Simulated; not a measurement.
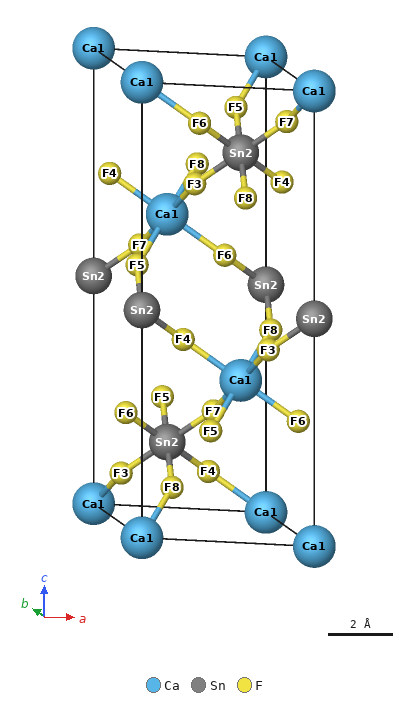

**Figure 1.** The input geometry (ball-and-stick view of the cell 3 times as large as that of the calculation, set on its symmetry axes, seen slightly off an axis; atoms are numbered from 1 in the order of the input). An atom can appear more than once, as a periodic image.

CaSnF6: band-structure calculation (part 1 of 2)

The run: band-structure calculation of CaSnF6 (8 atoms in the cell). Method and program: DFT, HSE06, plane waves, PAW, no spin polarisation (unnamed code).

The structure derives from a Materials Project entry. The geometry comes from this level: r2SCAN. Figures and captions count atoms from 1; the log counts them from 0 in places.

### Output
```
Warning: output.stress: scf.convergence.dr2_threshold = 1e-7 eV (the SCF's general default) is looser than the 8e-10 eV advised for a printed stress (1e-10 eV for each atom of the cell: 8). What an SCF threshold leaves in a stress goes as its square root, and in the free energy as the threshold itself, and one threshold admits the most on a small cell: of the crystals measured, under no hybrid functional and no lock of the moments, on runs that ended without the residual-converged pass, on stresses that held no estimate of that error, the worst erred by over 100 MPa in a component at 1e-7 eV an atom and by under 5 at 1e-10. Set scf.convergence.dr2_threshold to 8e-10 eV or tighter. The threshold is an SCF's pass mark: one that does not reach it within its budget of iterations ends unconverged, or closes short of it on a stop that the run arms, and scf.convergence.dr2_threshold's page says what that costs each kind of run
Warning: output.stress: scf.exx.energy_threshold = 1e-6 eV is looser than the 8e-8 eV advised for a stress under a hybrid functional (1e-8 eV for each atom of the cell: 8). Every SCF of the exchange loop can meet its threshold on dr2 while the loop round them stops early: no threshold on dr2 bounds what that leaves in the stress. Set scf.exx.energy_threshold to 8e-8 eV or tighter. The threshold is the loop's pass mark: a loop that does not reach it within its budget of cycles ends unconverged, and scf.exx.energy_threshold's page has the law
scf.n_extra_bands = 6 over 33 filled bands (N_el = 66.0): the run solves 39 bands
Engine: dft, x86_64-unknown-linux-gnu
Pseudopotentials: kind: paw
Pseudopotential: Ca, paw, valence charge 10, recommended cutoff 420 eV (normal), Ca.paw
Pseudopotential: Sn, paw, valence charge 14, recommended cutoff 420 eV (normal), Sn.paw
Pseudopotential: F, paw, valence charge 7, recommended cutoff 420 eV (normal), F.paw
Functional definition: HSE06
  parameter a = 0.25
  parameter omega = 0.11/bohr
  exchange = pbe_x - a*pbe_x_sr(omega) + a*exact_x_sr(omega)
  correlation = pbe_c
davidson cushion auto → on  (no smearing: the cushion is to keep the highest requested band from converging to the state above it; pin scf.eigensolver.cushion to override)
Crystal: 8 atoms, lattice volume = 135.342 Å³
Basis set: ecut = 420 eV, 2657 PW (Γ), exchange–correlation on 80×80×80 points (8 copies of the dense FFT grid, shifted against one another)
Bands: 39, of which v1, the nominal top of the filled ones, is band 33 counted from 1 (32 counted from 0)
Symmetry: 6 space group operations
Space group: R-3 (ITA 148), of the structure as read, at distance tolerance 5.1e-5 Å
k-points: 14 of 64
Non-local potential: Ca, projectors of the file, l = 0: 3, l = 1: 2, l = 2: 2
Non-local potential: Sn, projectors of the file, l = 0: 2, l = 1: 2, l = 2: 2, l = 3: 2
Non-local potential: F, projectors of the file, l = 0: 2, l = 1: 2, l = 2: 1
PAW form: soft (Blöchl's): semilocal exchange-correlation on the pseudo side does not see the compensation charge
PAW frozen core: Ca, regenerated for the run's functional, and the local potential with it (the file was generated under x = pbe(κ = 0.804, μ = 0.2195149727645171), c = pbe(β = 0.06672455060314922))
PAW frozen core: Sn, regenerated for the run's functional, and the local potential with it (the file was generated under x = pbe(κ = 0.804, μ = 0.2195149727645171), c = pbe(β = 0.06672455060314922))
PAW frozen core: F, regenerated for the run's functional, and the local potential with it (the file was generated under x = pbe(κ = 0.804, μ = 0.2195149727645171), c = pbe(β = 0.06672455060314922))
PAW one-centre angular grid: Ca, 110 points (default); XC on 64 Gauss nodes
PAW one-centre angular grid: Sn, 590 points (default); XC on 64 Gauss nodes
PAW one-centre angular grid: F, 110 points (default); XC on 64 Gauss nodes
Initial density: superposition of atomic densities (neutral atoms: chi_scale 0, normalization atom), corrected by the library's trained network
Initial wavefunctions: pseudopotential atomic-orbital guess
Functional: x = pbe(κ = 0.804, μ = 0.2195149727645171), c = pbe(β = 0.06672455060314922), warm-up for x = pbe(κ = 0.804, μ = 0.2195149727645171) + 0.25 (exact − pbe) at short range (hse, ω = 0.20786987370883472 Å⁻¹), c = pbe(β = 0.06672455060314922); HSE06 as pw.x's `hse` composes it (authors' and Libxc's form: `xc: wpbeh`)
SCF iter   1: F=—  HF=-12699.079595 eV  |F-HF|=—  |Δ(HF+E_count)|=         —  Δρ=1.03e-3  dr2=2.21e-3  ethr=1.77e-3  ⟨swp⟩=2.0  Hψ=4125  notcnv=0
preconditioner: auto → none  [insulator: Δε(μ)=5.842 eV  Ē_g=18.320 eV  n_scr=26 (ndim 8)  ℏωp=25.5 eV  f_vac=0.286]
iter 2 solved again at ethr=1.92e-7 eV; its pass at ethr=3.34e-6 eV (dr2=1.27e-4 eV) is discarded
SCF iter   2: F=-12699.079843 eV  HF=-12699.079704 eV  |F-HF|=1.38e-4  |Δ(HF+E_count)|=   1.09e-4  Δρ=5.41e-4  dr2=1.26e-4  ethr=1.92e-7  ⟨swp⟩=2.2  Hψ=3112  notcnv=0
SCF 1 stopped early in 2 iterations: F = -12699.079843 eV  dr2 = 1.26e-4
  greatest PAW one-centre occupation: 0.997 electrons in one spin orbital (limit 2), on the Sn atom at site 1 (counted from 0), in its partial waves of l = 2
Initial density: handed on by an earlier stage of this run
Initial wavefunctions: those handed on with the density
Functional: x = pbe(κ = 0.804, μ = 0.2195149727645171) + 0.25 (exact − pbe) at short range (hse, ω = 0.20786987370883472 Å⁻¹), c = pbe(β = 0.06672455060314922); HSE06 as pw.x's `hse` composes it (authors' and Libxc's form: `xc: wpbeh`)
Exchange kernel: α = 0.2500, screened, ω = 0.2079 Å⁻¹, Wigner–Seitz truncation, v(0) = 1046.3866 eV·Å³, q-mesh 4×4×4, nearest image of the exchange supercell L = 22.56 Å, pair-density grid 24×24×24, without the augmentation charges, whose exchange is taken in its separable form by FFT convolution over the k-point mesh (sized by the pseudopotential files, 32×32×36 at the most), smooth part of the exact exchange by density-matrix convolution
Frozen-core exchange: fock
SCF iter   1: F=—  HF=-12703.139033 eV  |F-HF|=—  |Δ(HF+E_count)|=         —  Δρ=9.16e-3  dr2=1.18e-1  ethr=1.92e-6  ⟨swp⟩=9.0  Hψ=2957  notcnv=0
preconditioner: auto → none  [insulator: Δε(μ)=8.275 eV  Ē_g=21.426 eV  n_scr=26 (ndim 8)  ℏωp=25.5 eV  f_vac=0.288]
SCF iter   2: F=—  HF=-12703.104892 eV  |F-HF|=—  |Δ(HF+E_count)|=   3.41e-2  Δρ=5.78e-3  dr2=1.48e-2  ethr=1.92e-6  ⟨swp⟩=5.4  Hψ=2317  notcnv=0
SCF iter   3: F=—  HF=-12703.125354 eV  |F-HF|=—  |Δ(HF+E_count)|=   2.05e-2  Δρ=2.46e-3  dr2=5.11e-3  ethr=1.92e-6  ⟨swp⟩=4.9  Hψ=2086  notcnv=0
SCF iter   4: F=—  HF=-12703.123641 eV  |F-HF|=—  |Δ(HF+E_count)|=   1.71e-3  Δρ=8.28e-4  dr2=6.56e-4  ethr=1.92e-6  ⟨swp⟩=4.0  Hψ=1469  notcnv=0
SCF iter   5: F=—  HF=-12703.123475 eV  |F-HF|=—  |Δ(HF+E_count)|=   1.67e-4  Δρ=4.12e-5  dr2=8.19e-5  ethr=7.10e-7  ⟨swp⟩=3.0  Hψ=1262  notcnv=0
SCF iter   6: F=—  HF=-12703.124263 eV  |F-HF|=—  |Δ(HF+E_count)|=   7.89e-4  Δρ=4.44e-4  dr2=1.79e-4  ethr=1.42e-9  ⟨swp⟩=8.1  Hψ=2655  notcnv=0  defer=10
SCF iter   7: F=-12703.124202 eV  HF=-12703.124201 eV  |F-HF|=1.15e-6  |Δ(HF+E_count)|=   6.19e-5  Δρ=1.90e-5  dr2=1.49e-6  ethr=1.42e-9  ⟨swp⟩=5.5  Hψ=2405  notcnv=0
SCF 2 stopped early in 7 iterations: F = -12703.124202 eV  dr2 = 1.49e-6
  Residual-converged pass: ⟨swp⟩=3.0  Hψ=1392  notcnv=0  max |occ|·‖R‖ = 6.4e-6 eV (tolerance 6.7e-6 eV)  dr2=1.49e-6  dr2_onsite=2.49e-8  max |Δocc| = 0.0e0
hybrid outer 1: dexx = +2.742e-2 eV, tail = 1.11e-4 eV
Exchange kernel: α = 0.2500, screened, ω = 0.2079 Å⁻¹, Wigner–Seitz truncation, v(0) = 1046.3866 eV·Å³, q-mesh 4×4×4, nearest image of the exchange supercell L = 22.56 Å, pair-density grid 24×24×24, without the augmentation charges, whose exchange is taken in its separable form by FFT convolution over the k-point mesh (sized by the pseudopotential files, 32×32×36 at the most), smooth part of the exact exchange by density-matrix convolution
Frozen-core exchange: fock
SCF iter   1: F=—  HF=-12703.123973 eV  |F-HF|=—  |Δ(HF+E_count)|=         —  Δρ=4.71e-5  dr2=1.70e-6  ethr=8.40e-7  ⟨swp⟩=4.7  Hψ=1358  notcnv=0
preconditioner: auto → none  [insulator: Δε(μ)=8.153 eV  Ē_g=21.310 eV  n_scr=26 (ndim 8)  ℏωp=25.5 eV  f_vac=0.300]
SCF iter   2: F=—  HF=-12703.123976 eV  |F-HF|=—  |Δ(HF+E_count)|=   2.44e-6  Δρ=2.82e-5  dr2=5.05e-7  ethr=2.28e-9  ⟨swp⟩=5.9  Hψ=2141  notcnv=0  defer=2
SCF iter   3: F=—  HF=-12703.123976 eV  |F-HF|=—  |Δ(HF+E_count)|=   9.92e-8  Δρ=1.09e-5  dr2=4.70e-8  ethr=7.27e-10  ⟨swp⟩=3.0  Hψ=1411  notcnv=0
SCF iter   4: F=—  HF=-12703.123976 eV  |F-HF|=—  |Δ(HF+E_count)|=   1.18e-7  Δρ=3.83e-6  dr2=1.53e-8  ethr=5.67e-11  ⟨swp⟩=6.6  Hψ=1721  notcnv=0  defer=20
SCF iter   5: F=-12703.123976 eV  HF=-12703.123976 eV  |F-HF|=8.00e-11  |Δ(HF+E_count)|=   5.07e-9  Δρ=2.93e-7  dr2=2.79e-10  ethr=2.23e-11  ⟨swp⟩=4.3  Hψ=1479  notcnv=0  defer=2
SCF 3 converged in 5 iterations: F = -12703.123976 eV  dr2 = 2.79e-10
  Residual-converged pass: ⟨swp⟩=3.0  Hψ=1519  notcnv=0  max |occ|·‖R‖ = 8.4e-7 eV (tolerance 8.9e-7 eV)  dr2=2.93e-10  dr2_onsite=1.61e-11  max |Δocc| = 0.0e0
hybrid outer 2: dexx = +1.717e-6 eV, tail = 5.75e-8 eV, Δε = 5.03e-3 eV (about 1.51e-4 eV left of the loop's levels), ΔF = 1.98e-2 eV/Å (tail 2.83e-3)
Exchange kernel: α = 0.2500, screened, ω = 0.2079 Å⁻¹, Wigner–Seitz truncation, v(0) = 1046.3866 eV·Å³, q-mesh 4×4×4, nearest image of the exchange supercell L = 22.56 Å, pair-density grid 24×24×24, without the augmentation charges, whose exchange is taken in its separable form by FFT convolution over the k-point mesh (sized by the pseudopotential files, 32×32×36 at the most), smooth part of the exact exchange by density-matrix convolution
Frozen-core exchange: fock
SCF iter   1: F=—  HF=-12703.123975 eV  |F-HF|=—  |Δ(HF+E_count)|=         —  Δρ=1.66e-6  dr2=3.37e-9  ethr=4.36e-10  ⟨swp⟩=7.1  Hψ=1496  notcnv=0
preconditioner: auto → none  [insulator: Δε(μ)=8.152 eV  Ē_g=21.309 eV  n_scr=26 (ndim 8)  ℏωp=25.5 eV  f_vac=0.300]
SCF iter   2: F=-12703.123975 eV  HF=-12703.123975 eV  |F-HF|=5.46e-12  |Δ(HF+E_count)|=  8.53e-10  Δρ=4.43e-7  dr2=2.61e-10  ethr=4.74e-12  ⟨swp⟩=4.1  Hψ=1654  notcnv=0
SCF 4 converged in 2 iterations: F = -12703.123975 eV  dr2 = 2.61e-10
  Residual-converged pass: ⟨swp⟩=2.8  Hψ=1191  notcnv=0  max |occ|·‖R‖ = 7.3e-7 eV (tolerance 7.3e-7 eV)  dr2=2.62e-10  dr2_onsite=3.62e-11  max |Δocc| = 0.0e0
```

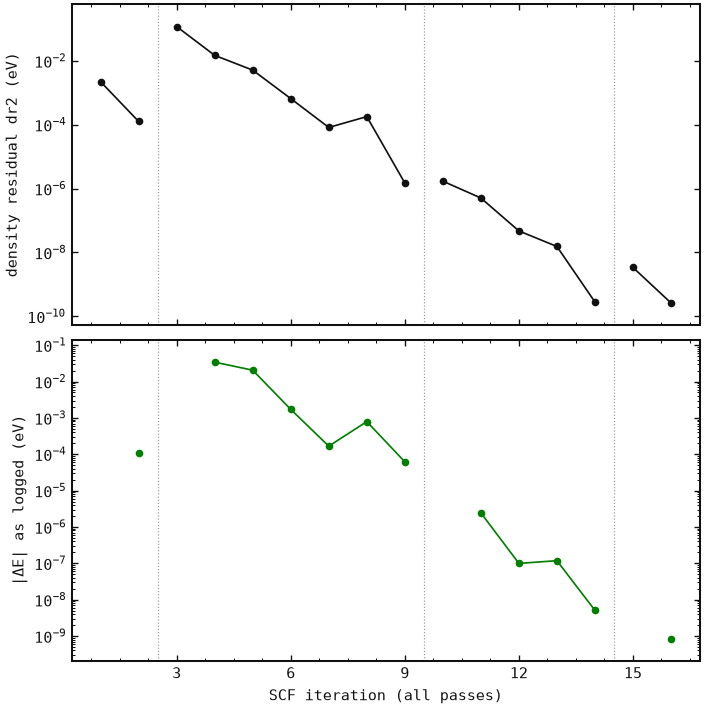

**Figure 2.** Convergence of the self-consistent field: density residual dr2 and size of the energy change against the SCF iteration. The run starts with a semilocal functional; after that each stretch between dotted lines is one SCF of the hybrid functional between two exact rebuilds of the exchange operator by the outer loop. Early passes are stopped at a loose threshold. The passes take 2, 7, 5 and 2 iterations.

```
hybrid outer 3: dexx = +1.599e-9 eV, tail = 6.56e-10 eV, Δε = 5.95e-5 eV (about 7.09e-6 eV left of the loop's levels), ΔF = 1.18e-4 eV/Å (tail 3.02e-4)
the search or the solves at the SCF's close seem to have found levels that the self-consistency loop had missed (the run counts 4). By its estimate they hold under 1e-12 electrons; where the run keeps them, the occupations were computed again with them
NSCF: frozen V_eff on 8 k-points
hybrid SCF converged: 3 outer / 14 inner (+2 warm-up), last move |dexx| = 1.60e-9 eV, tail = 6.56e-10 eV
Stability not checked: this state was not tested for a lower state beside it, because the functional holds exact exchange (a hybrid, or Hartree-Fock), whose exchange loop this test does not read (fock_operator; see scf.lower_state_search)
Free energy (F): -12703.123975 eV
Frozen-core exchange: fock
Harris-Foulkes:  -12703.123975 eV  (|F-HF|=5.46e-12)
Internal energy: -12703.123975 eV  (E = F + TS)
E sigma→0 (E₀):  -12703.123975 eV
Fermi energy:    -2.006825 eV
--- Per-component energies (eV) ---
  E_band       = -796.917997
  E_kinetic    = 1718.264531
  E_local      = -6608.075478  (includes V_loc(G=0)·N_el)
  E_nonlocal   = 466.441034
  E_hartree    = 2751.163713
  E_xc         = -789.645827
  E_vxc        = -695.802314  (∫ρ·V_xc dr)
  E_exx        = -225.988570  (= α·E_x^exact, valence–valence)
  E_paw        = -6199.873591  (= ΣΔE_a)
  E_vpaw       = -728.108876  (= ΣTr[D̂ρ^β])
  E_aug_tail   = 0.012353  (compensation charges beyond the density's cutoff)
  E_ewald      = -3815.347600
  E_core_change = -0.074540  (= ΣΔE_core)
  E_smearing   = -0.000000  (= −TS)
  E_closure    = 0.000000  (closes the sum)
  Σ components = -12703.123975   (vs F -12703.123975, Δ=0.00e0)
--- Forces (eV/Å), atoms counted from 1 ---
  atom   1  Ca     0.00000000     0.00000000    -0.00000000
  atom   2  Sn     0.00000000     0.00000000     0.00000000
  atom   3  F      0.09931320    -0.02033613     0.06988818
  atom   4  F     -0.06726821    -0.07583969     0.06988818
  atom   5  F      0.03204500    -0.09617582    -0.06988818
  atom   6  F      0.06726821     0.07583969    -0.06988818
  atom   7  F     -0.09931320     0.02033613    -0.06988818
  atom   8  F     -0.03204500     0.09617582     0.06988818
  max |Σ_I F_I| component: 1.39e-17 eV/Å
--- Stress (GPa, compression-positive) ---
        0.381595      -0.000000       0.000000
        0.000000       0.381595       0.000000
        0.000000       0.000000       0.376678
  P = ⅓ Tr σ = 0.3800 GPa (3.800 kbar)
```

The HSE06 single point behind this (8 atoms in its input) took 49 s of wall time on 4 threads of Intel Xeon 6975P-C (Granite Rapids), with a peak memory of 2.4 GiB. Launch command: `dft run input.yaml --threads 4 --pin off --max-ram 5529MiB --backend cpu --events-out ev --progress --plain --runs-dir out`. The host was shared, so the time is rough. The unnamed code was a development build.
